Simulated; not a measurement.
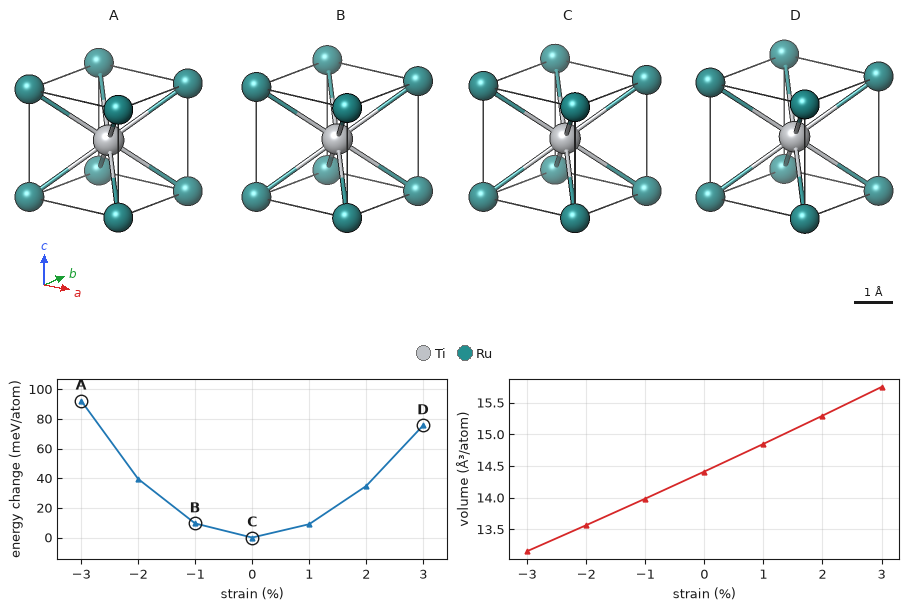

Members of a series of calculations on a crystal of TiRu (set up in Pm-3m), marked on the first curve. The picture is a ball-and-stick view of the cell of the calculation, seen from a free direction.

Theory: DFT r2SCAN, scalar-relativistic, plane waves, PAW. (plane-wave cutoff 500 eV; k-point mesh 14 × 14 × 14; occupations gaussian; smearing width 0.1 eV; no spin polarisation)

Q: Describe the series.

A: Equal strain along all axes, cell held, atoms relaxed. A (strain −3.0 %): energy change 92.3 meV/atom, volume 13.15 Å³ per atom. B (strain −1.0 %): energy change 9.5 meV/atom, volume 13.98 Å³ per atom. C (strain 0.0 %): energy change 0.0 meV/atom, volume 14.41 Å³ per atom. D (strain 3.0 %): energy change 75.6 meV/atom, volume 15.75 Å³ per atom. The rest compares A with D. Cell: a = b = c 2.974 → 3.158 Å (+6.2 %). Volume +19.7 %. Some distances before and after: Ru–Ti 2.576 → 2.735 Å.

Run times: 7 of the runs behind this (r2SCAN single point; inputs of 2 atoms) needed 6.9 to 11 s of wall time each (median 8 s), on one thread (processor not recorded). The program was a development build.
